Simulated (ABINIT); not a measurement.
## Run report: AlAs, NMR shielding calculation (part 1 of 2)

- system: AlAs (F-43m, 2 atoms in the cell)
- method: Kohn-Sham DFT of a periodic cell, PBEsol, JTH PAW PBE v2.0, no spin polarisation (ABINIT 10.8.3)

The structure derives from an entry of the Crystallography Open Database.

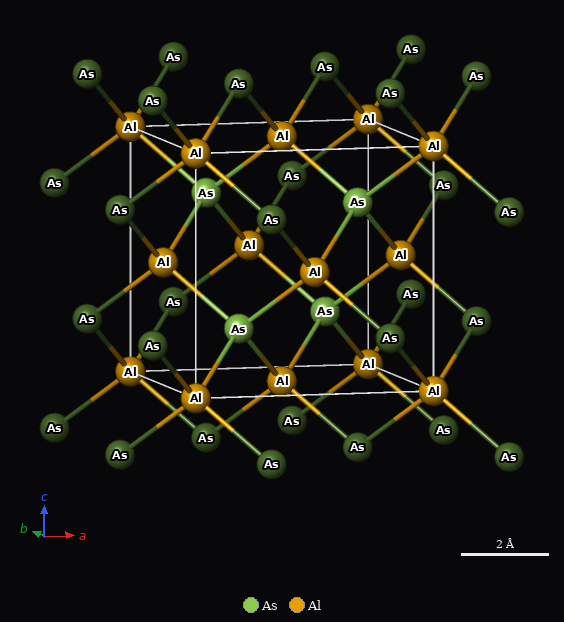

**Figure 1.** The structure (ball-and-stick view of the cell 4 times as large as that of the calculation, set on its symmetry axes, seen slightly off an axis; neighbours outside the cell are drawn fainter).

Input file:
```
ndtset 2

pp_dirpath "./"
pseudos "As.GGA_PBE-JTH.xml, Al.GGA_PBE-JTH.xml"

acell 3*1.0 Angstrom
rprim
     0.0000000000     2.8395566900     2.8395566900
     2.8395566900     0.0000000000     2.8395566900
     2.8395566900     2.8395566900     0.0000000000
ntypat 2
znucl 33 13
natom 2
typat 1 2
chkprim 0
chksymtnons 0
tolsym 1.0e-6
xred
            3/4            3/4            3/4
            0.0            0.0            0.0

ecut 15.0
pawecutdg 30.0
ecutsm 0.5

kptopt 3
ngkpt 4 4 4
nshiftk 4
shiftk
     0.5000000000     0.5000000000     0.5000000000
     0.5000000000     0.0000000000     0.0000000000
     0.0000000000     0.5000000000     0.0000000000
     0.0000000000     0.0000000000     0.5000000000
istwfk *1

ixc -116133

nband 9
occopt 1

nstep 80
diemac 6.0

prteig 0
prtebands 0
prtden 0
prtpot 0

nsym 1
symmorphi 0
usexcnhat 0
pawcpxocc 2
optforces 0
optstress 0

nucdipmom1
  1.0 0.0 0.0
  0.0 0.0 0.0
tolvrs1 1.0e-11

nucdipmom2
  1.0 0.0 0.0
  0.0 0.0 0.0
getwfk2 1
iscf2 -3
rfddk2 1
rfdir2 1 1 1
nqpt2 1
qpt2 0.0 0.0 0.0
tolwfr2 1.0e-18
orbmag2 2
prtwf2 0
```

Hardware: 1 thread of Arm Neoverse V1, 24 GiB of memory available, shared host.

Launched with:
```bash
abinit run.abi > log 2>&1
```

Log:
```
.Version 10.8.3 of ABINIT
 DATASET    1 : space group P1 (#  1); Bravais aP (primitive triclinic)
================================================================================
 Values of the parameters that define the memory need for DATASET  1.
     intxc =       0    ionmov =       0      iscf =      17    lmnmax =      18
     lnmax =       6     mgfft =      30  mpssoang =       3    mqgrid =    3001
     natom =       2  nloc_mem =       2    nspden =       1   nspinor =       1
    nsppol =       1      nsym =       1    n1xccc =       1    ntypat =       2
    occopt =       1   xclevel =       2
       mpw =         875          nfft =       27000          nkpt =         256
 PAW method is used; the additional fine FFT grid is defined by:
   mgfftf=        40    nfftf =     64000
================================================================================
================================================================================

 DATASET    2 : space group P1 (#  1); Bravais aP (primitive triclinic)
================================================================================
 Values of the parameters that define the memory need for DATASET  2 (RF).
     intxc =       0      iscf =      -3    lmnmax =      18     lnmax =       6
     mgfft =      30  mpssoang =       3    mqgrid =    3001     natom =       2
  nloc_mem =       2    nspden =       1   nspinor =       1    nsppol =       1
      nsym =       1    n1xccc =       1    ntypat =       2    occopt =       1
   xclevel =       2
      nfft =       27000          nkpt =         256
================================================================================
================================================================================

--------------------------------------------------------------------------------
------------- Echo of variables that govern the present computation ------------
--------------------------------------------------------------------------------
 -outvars: echo values of preprocessed input variables --------
            acell      1.8897261259E+00  1.8897261259E+00  1.8897261259E+00 Bohr
              amu      7.49215900E+01  2.69815390E+01
          chkprim           0
      chksymtnons           0
           diemac      6.00000000E+00
             ecut      1.50000000E+01 Hartree
           ecutsm      5.00000000E-01 Hartree
           getwfk1          0
           getwfk2          1
             iscf1         17
             iscf2         -3
              ixc     -116133
           jdtset        1    2
                       outvar_i_n : Printing only first  50 k-points.
           kptopt           3
         kptrlatt        4   -4    4     -4    4    4     -4   -4    4
          kptrlen      4.29278757E+01
            natom           2
            nband           9
           ndtset           2
            ngfft          30      30      30
          ngfftdg          40      40      40
             nkpt         256
             nqpt1          0
             nqpt2          1
            nstep          80
             nsym           1
           ntypat           2
        nucdipmom      1.0000000000E+00  0.0000000000E+00  0.0000000000E+00
                       0.0000000000E+00  0.0000000000E+00  0.0000000000E+00
        optdriver1          0
        optdriver2          1
        optforces           0
        optstress           0
           orbmag1          0
           orbmag2          2
        pawcpxocc           2
        pawecutdg      3.00000000E+01 Hartree
         pawxcdev           0
           prtden           0
        prtebands           0
           prteig           0
            prtwf1          1
            prtwf2          0
            rfddk1          0
            rfddk2          1
            rprim      0.0000000000E+00  2.8395566900E+00  2.8395566900E+00
                       2.8395566900E+00  0.0000000000E+00  2.8395566900E+00
                       2.8395566900E+00  2.8395566900E+00  0.0000000000E+00
           shiftk      5.00000000E-01  5.00000000E-01  5.00000000E-01
          spgroup           1
        symmorphi           0
           tolsym      1.00000000E-06
           tolvrs1     1.00000000E-11
           tolvrs2     0.00000000E+00
           tolwfr1     0.00000000E+00
           tolwfr2     1.00000000E-18
            typat      1  2
        usexcnhat           0
           useylm           1
                       outvars : Printing only first  50 k-points.
           xangst      4.2593350350E+00  4.2593350350E+00  4.2593350350E+00
                       0.0000000000E+00  0.0000000000E+00  0.0000000000E+00
            xcart      8.0489766946E+00  8.0489766946E+00  8.0489766946E+00
                       0.0000000000E+00  0.0000000000E+00  0.0000000000E+00
             xred      7.5000000000E-01  7.5000000000E-01  7.5000000000E-01
                       0.0000000000E+00  0.0000000000E+00  0.0000000000E+00
            znucl       33.00000   13.00000

================================================================================

 chkinp: Checking input parameters for consistency, jdtset=   1.

 chkinp: Checking input parameters for consistency, jdtset=   2.

================================================================================
== DATASET  1 ==================================================================

--- !DatasetInfo
iteration_state: {dtset: 1, }
dimensions: {natom: 2, nkpt: 256, mband: 9, nsppol: 1, nspinor: 1, nspden: 1, mpw: 875, }
cutoff_energies: {ecut:  15.0, pawecutdg:  30.0, }
electrons: {nelect:   1.80000000E+01, charge:   0.00000000E+00, occopt:   1.00000000E+00, tsmear:   1.00000000E-02, }
meta: {optdriver: 0, ionmov: 0, optcell: 0, iscf: 17, paral_kgb: 0, }
...

 Real(R)+Recip(G) space primitive vectors, cartesian coordinates (Bohr,Bohr^-1):
 R(1)=  0.0000000  5.3659845  5.3659845  G(1)= -0.0931795  0.0931795  0.0931795
 R(2)=  5.3659845  0.0000000  5.3659845  G(2)=  0.0931795 -0.0931795  0.0931795
 R(3)=  5.3659845  5.3659845  0.0000000  G(3)=  0.0931795  0.0931795 -0.0931795
 Unit cell volume ucvol=  3.0901405E+02 bohr^3
 Angles (23,13,12)=  6.00000000E+01  6.00000000E+01  6.00000000E+01 degrees

 Coarse grid specifications (used for wave-functions):

 getcut: wavevector=  0.0000  0.0000  0.0000  ngfft=  30  30  30
         ecut(hartree)=     15.000   => boxcut(ratio)=   2.27001

 getcut : COMMENT -
  Note that boxcut > 2.2 ; recall that boxcut=Gcut(box)/Gcut(sphere) = 2
  is sufficient for exact treatment of convolution.
  Such a large boxcut is a waste : you could raise ecut
  e.g. ecut=   19.323575 Hartrees makes boxcut=2

 Fine grid specifications (used for densities):

 getcut: wavevector=  0.0000  0.0000  0.0000  ngfft=  40  40  40
         ecut(hartree)=     30.000   => boxcut(ratio)=   2.13781

--- Pseudopotential description ------------------------------------------------
- pspini: atom type   1  psp file is ./As.GGA_PBE-JTH.xml
 Pseudopotential format is: paw10
 basis_size (lnmax)=  6 (lmn_size= 18), orbitals=   0   0   1   1   2   2
 Spheres core radius: rc_sph= 2.10391912
 Shapefunction is BESSEL type: shapef(r,l)=aa(1,l)*jl(q(1,l)*r)+aa(2,l)*jl(q(2,l)*r)
 Radius for shape functions =  1.70360438
 Compensation charge density is not taken into account in XC energy/potential

- pspini: atom type   2  psp file is ./Al.GGA_PBE-JTH.xml
 Pseudopotential format is: paw10
 basis_size (lnmax)=  4 (lmn_size=  8), orbitals=   0   0   1   1
 Spheres core radius: rc_sph= 1.90363307
 Shapefunction is SIN type: shapef(r)=[sin(pi*r/rshp)/(pi*r/rshp)]**2
 Radius for shape functions =  1.60786206
 Compensation charge density is not taken into account in XC energy/potential

   3.56092155E+02                                ecore*ucvol(ha*bohr**3)
--------------------------------------------------------------------------------

================================================================================

--- !BeginCycle
iteration_state: {dtset: 1, }
solver: {iscf: 17, nstep: 80, nline: 4, wfoptalg: 10, }
tolerances: {tolvrs: 1.00E-11, }
...

     iter   Etot(hartree)      deltaE(h)  residm     nres2
 ETOT  1  -115.65045785515    -1.157E+02 4.652E-01 1.114E+00
 ETOT  2  -115.98386418311    -3.334E-01 1.218E-03 6.803E-01
 ETOT  3  -115.98040908658     3.455E-03 1.278E-04 8.611E-02
 ETOT  4  -115.97982663149     5.825E-04 1.573E-05 1.489E-02
 ETOT  5  -115.97976773085     5.890E-05 2.889E-06 9.571E-04
 ETOT  6  -115.97976896018    -1.229E-06 1.034E-07 1.584E-04
 ETOT  7  -115.97976903001    -6.983E-08 1.110E-08 4.351E-05
 ETOT  8  -115.97976888926     1.407E-07 6.200E-09 1.244E-06
 ETOT  9  -115.97976888682     2.445E-09 6.820E-10 8.186E-08
 ETOT 10  -115.97976888772    -9.048E-10 3.392E-11 2.718E-08
 ETOT 11  -115.97976888757     1.549E-10 1.241E-11 4.592E-09
 ETOT 12  -115.97976888756     3.240E-12 1.495E-12 2.221E-10
 ETOT 13  -115.97976888756     1.563E-13 2.606E-13 1.205E-11
 ETOT 14  -115.97976888756    -7.105E-13 9.027E-15 1.514E-11
 ETOT 15  -115.97976888756     3.553E-13 1.361E-14 1.016E-13

 At SCF step   15       nres2   =  1.02E-13 < tolvrs=  1.00E-11 =>converged.

--- !ResultsGS
iteration_state: {dtset: 1, }
comment   : Summary of ground state results
lattice_vectors:
- [  0.0000000,   5.3659845,   5.3659845, ]
- [  5.3659845,   0.0000000,   5.3659845, ]
- [  5.3659845,   5.3659845,   0.0000000, ]
lattice_lengths: [   7.58865,    7.58865,    7.58865, ]
lattice_angles: [ 60.000,  60.000,  60.000, ] # degrees, (23, 13, 12)
lattice_volume:   3.0901405E+02
convergence: {deltae:  3.553E-13, res2:  1.016E-13, residm:  1.361E-14, diffor:  0.000E+00, }
etotal    :  -1.15979769E+02
entropy   :   0.00000000E+00
fermie    :   1.58002421E-01
cartesian_stress_tensor: null
pressure_GPa: null
xred      :
- [  7.5000E-01,   7.5000E-01,   7.5000E-01, As]
- [  0.0000E+00,   0.0000E+00,   0.0000E+00, Al]
cartesian_forces: null
force_length_stats: {min: null, max: null, mean: null, }
...

 Integrated electronic density in atomic spheres:
 ------------------------------------------------
 Atom  Sphere_radius  Integrated_density
    1        2.10392         12.74128690
    2        1.90363          0.73810990

================================================================================

 ----iterations are completed or convergence reached----

 Mean square residual over all n,k,spin=   27.957E-16; max=  13.612E-15
 reduced coordinates (array xred) for    2 atoms
       0.750000000000      0.750000000000      0.750000000000
       0.000000000000      0.000000000000      0.000000000000
 rms dE/dt=  0.0000E+00; max dE/dt=  0.0000E+00; dE/dt below (all hartree)
    1       0.000000000000      0.000000000000      0.000000000000
    2       0.000000000000      0.000000000000      0.000000000000

 cartesian coordinates (angstrom) at end:
    1      4.25933503500000     4.25933503500000     4.25933503500000
    2      0.00000000000000     0.00000000000000     0.00000000000000
 length scales=  1.889726125908  1.889726125908  1.889726125908 bohr
              =  1.000000000000  1.000000000000  1.000000000000 angstroms
 Fermi (or HOMO) energy (hartree) =   0.15800   Average Vxc (hartree)=  -0.32893
 Eigenvalues (hartree) for nkpt= 256  k points:
 kpt#   1, nband=  9, wtk=  0.00391, kpt= -0.1250 -0.2500  0.0000 (reduced coord)
  -1.10032   -1.09958   -1.09835   -1.09778   -1.09671   -0.25209    0.05730    0.13120
   0.13238
 prteigrs : prtvol=0 or 1, do not print more k-points.
```
